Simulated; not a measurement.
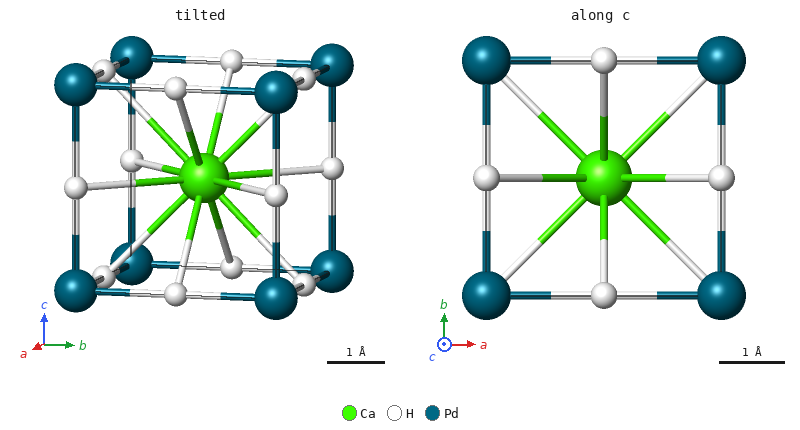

Drawn in the ball-and-stick manner and seen slightly off an axis and along the c axis. The edges of the conventional unit cell are marked.

Count the atoms and give the formula.

Answer. CaH₃Pd. The cell holds 1 Ca, 3 H, 1 Pd, counting shared atoms by their share.

Give the crystal system and centring.

Answer. Primitive cubic.

Which textbook structure type do you recognise?

Answer. Cubic perovskite.

Starting structure: a structure listed in the Materials Project. The cell was then strained or its atoms displaced on purpose. An electronic-structure calculation with the program was run on it.

Run time: the r2SCAN single point behind this (5 atoms in its input) took 11 s on one thread (processor not recorded). The program was a development build.
